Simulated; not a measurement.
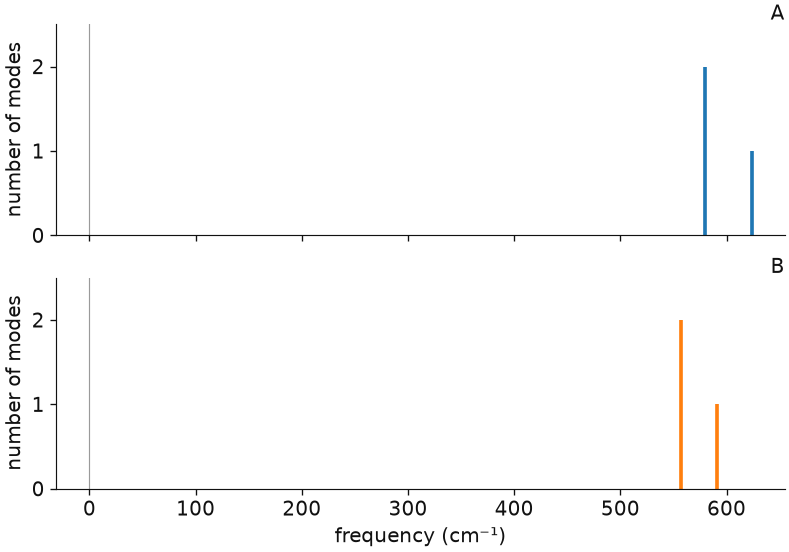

The figure compares two calculations of the zone-centre optical phonon frequencies (the three acoustic modes are left out). The first is for TaN, space group P-6m2 (No. 187).

The given structure:
```xyz
2
Lattice="2.8686 0.0000 0.0000 -1.4343 2.4843 0.0000 0.0000 0.0000 2.8254" Properties=species:S:1:pos:R:3 pbc="T T T"
Ta    0.0000    1.6562    1.4127
N     0.0000    0.0000    0.0000
```

Method: harmonic phonon frequencies at the zone centre with atoms at rest in the given cell, without the long-range term of polar modes, the three translations left out, imaginary frequencies are negative; plane waves with PAW datasets, Γ-centred k mesh. Level: PBEsol, no spin polarisation.

wave cutoff 420 eV; k mesh 18×18×14; occupations Fermi–Dirac; smearing width 0.15 eV; pressure 22 GPa; phonon method linear response.

In the second, the cell is expanded by 2.6 % in volume, to 10.33 Å³/atom, with shape and atoms relaxed (pressure 11 GPa against 22).

Which of A and B is the second calculation, and what did the change do?

B. The highest mode falls from 623.5 to 591.3 cm⁻¹ (−5.2 %) and the lowest optical mode falls from 579.8 to 556.7 cm⁻¹ (−4.0 %). The shift of the highest mode amounts to a Grüneisen parameter of 2.07.

For both, limits of the calculation: metal sensitive to the k mesh.

Time and hardware: of two timed runs behind this (PBEsol phonon), the shorter took 1.9 min of wall time and the longer 2.1 min, on one thread of AMD EPYC 7R43 (Zen 3). Launch command: `dft run input.yaml --threads 1 --pin off --max-ram 3072MiB --backend cpu --events-out ev --progress --plain --runs-dir out`. The hosts were shared, and the program was a development build.
